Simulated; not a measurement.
**CsI: density, localisation and related maps**

Input

```
crystal:
  lattice:
    - [4.405404156, 0.182668, 0.182668]
    - [0.182668, 4.405404156, -0.182668]
    - [0.182668, -0.182668, 4.405404156]
  atoms:
    - { symbol: Cs, position: [0.0, 0.0, 0.0] }
    - { symbol: I, position: [0.5, 0.5, 0.5] }
basis:
  ecutwfc: 420
kpoints:
  mp_grid: { grid: [6, 6, 6] }
hamiltonian:
  xc: pbe
scf:
  occupations: { method: gaussian, width: 0.02 }
output:
  forces: true
  stress: true
  eigenvalues: true
  write_density: true
  write_potential: true
  elf: true
  volumetric_format: npy
```

Command:

```sh
dft run input.yaml --threads 1 --pin off --max-ram 1331MiB --backend cpu --events-out ev --progress --plain --runs-dir out
```

Below, planes, directions and counts refer to the conventional cell (a = 6.49 Å, b = 6.49 Å, c = 7.00 Å, α = 90.00°, β = 90.00°, γ = 120.00°).

Space group R-3m; changed on purpose from its base cell (strained and moved within a subgroup); computed pressure about 4 GPa in this cell.

These are results of an electronic-structure code, DFT PBE, scalar-relativistic, plane waves, PAW, not measurements.

In a PAW calculation such maps are meaningful between the atoms, not at the nuclei.

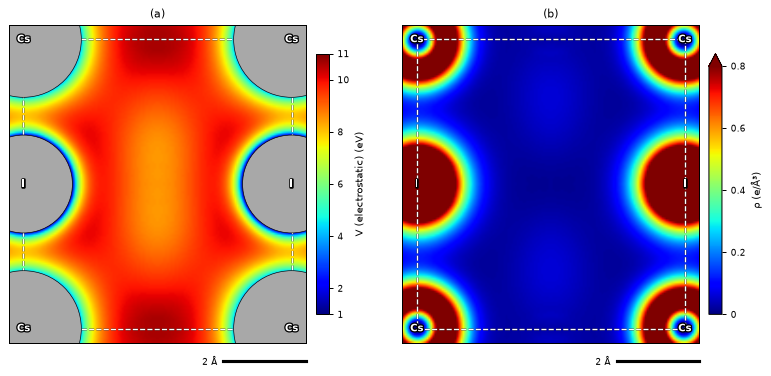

Figure 1. (a) electrostatic potential energy of an electron; (b) valence pseudo-density on the (100) plane of the conventional cell. Grey discs cover the atomic cores in the potential map.

Question: What do the fields say about this system?

Answer:
- The section cuts through Cs and I sites.
- Cs–I (3.50 Å): the density is about 0.12 e/Å³ at the midpoint.
- Between the atoms the lowest density in this plane is 0.01 e/Å³.
- Outside the cores the potential energy rises away from the atoms and is highest about 2.1 Å from the nearest atoms; its zero is arbitrary.

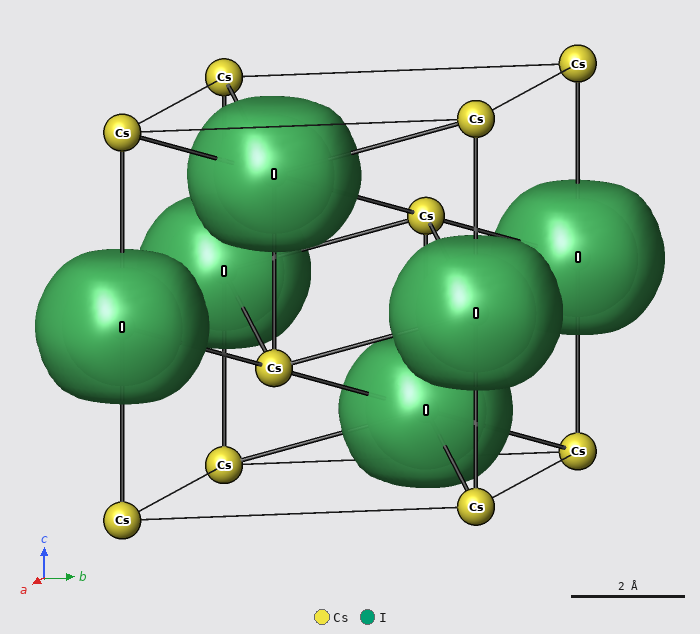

Figure 2. Isosurface of the electron localisation function at 0.7 (green), seen slightly off an axis. Core shells and regions of very low density are left out. Sticks mark near contacts.

Question: What do the ELF domains correspond to?

Answer: The surface consists of three regions wrapped around I (the valence shell of each), counted in one cell of 6 atoms. Regions shared between cells count once. Profiles from the grid: Cs–I (3.50 Å): the ELF is about 0.15 at the midpoint: a largely ionic contact. Cs–I (3.92 Å): the ELF peaks at about 0.80 in the valence shell of I, 1.3 Å from its nucleus, and drops to about 0.05 between the two atoms: a closed-shell, largely ionic contact.

Question: Does the calculation give a band gap?

Answer: It is gapped, with a Kohn–Sham gap of 3.9 eV on the k-point mesh (the band edges may lie off the mesh, which would make the gap smaller).

The PBE single point behind this (2 atoms in its input) needed 11 s on one thread (processor not recorded). The program was a development build.
